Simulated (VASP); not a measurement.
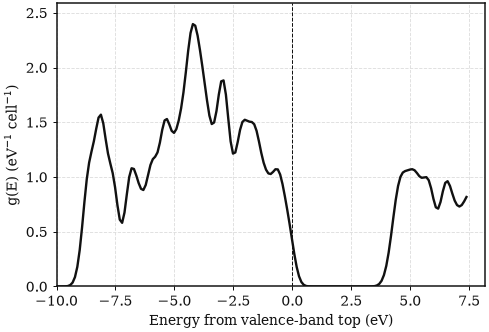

Density of states. Energies are counted from the top of the valence band. The DOS curve is built from the levels of the k mesh with Gaussians 0.55 eV wide, which also blur the band edges; ripples of that width can come from the mesh.

System: layered hexagonal BN, space group P6_3/mmc, 4 atoms in the cell.

```xyz
4
Lattice="2.5065 0.0000 0.0000 -1.2533 2.1707 0.0000 0.0000 0.0000 6.5737" Properties=species:S:1:pos:R:3 pbc="T T T"
B     0.0000    1.4471    1.6434
B     1.2533    0.7236    4.9303
N     0.0000    1.4471    4.9303
N     1.2533    0.7236    1.6434
```

VASP; LDA, VASP PAW LDA potentials, release 64 (B, N), no spin polarisation, no spin-orbit coupling, 12×12×4 k mesh, 520 eV cutoff, Gaussian smearing of 0.03 eV.

Is there a gap at the Fermi level, and how wide?

Answer. There is a gap; over the k points computed it is 4.00 eV (indirect; the smallest direct gap on the k mesh is 4.46 eV).

Where is the tallest peak of the filled states in the window?

Answer. Within the window shown, the tallest peak of the filled states lies 4.2 eV under the valence-band top, at about 2.4 states per eV and cell.

LDA, GGA and most meta-GGA functionals understate gaps. The cell is at −5 GPa in this functional.

Run time: the LDA band structure behind this (4 atoms in its input) took 34 s of wall time on 2 MPI ranks of AMD EPYC 9R45 (Zen 5). Command: `mpirun -np 2 vasp_std > vasp.out`. The host was shared with other jobs, which can slow a run.
